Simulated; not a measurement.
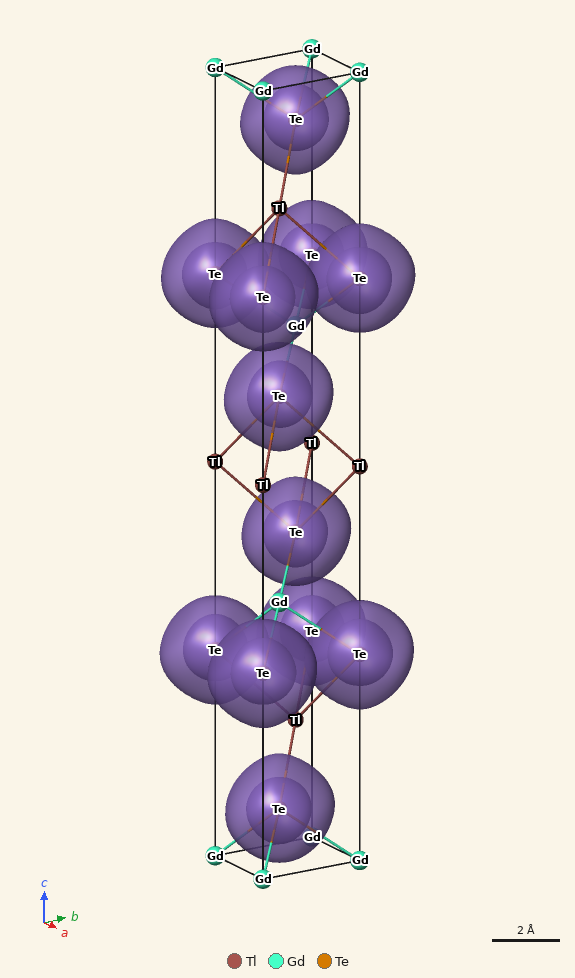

GdTlTe2. Isosurface of the ELF at 0.55 (purple), seen slightly off an axis. Only the valence region is drawn (cores and ρ < 0.01 e/Å³ removed). Sticks mark near contacts.

Space group R-3m; a cell that goes back to a database of computed crystals (as listed there, or changed since), not necessarily the ambient phase; spin-polarised.

All numbers below come from an electronic-structure code, Kohn-Sham DFT of a periodic cell, PBE, built-in PAW.

Core electrons are frozen (PAW), and the valence fields are smoothed inside the atomic spheres.

Identify the bonds, lone pairs and shells in this picture.

The surface consists of six regions wrapped around Te (the valence shell of each), counted in one cell of 12 atoms. Regions shared between cells count once. Profiles from the grid: Gd–Te (3.11 Å): the ELF peaks at about 0.70 in the valence shell of Te, 1.3 Å from its nucleus, and drops to about 0.20 between the two atoms. Tl–Te (3.45 Å): the ELF peaks at about 0.65 in the valence shell of Te, 1.3 Å from its nucleus, and drops to about 0.15 between the two atoms.

The PBE single point behind this (4 atoms in its input) needed 37 s of wall time on 2 threads of Arm Neoverse V1, with a peak memory of 0.67 GiB. The command was `dft run input.yaml --threads 2 --pin off --max-ram 5120MiB --backend cpu --events-out ev --progress --plain --runs-dir out`. The host was shared, so the time is rough. The program was a development build.
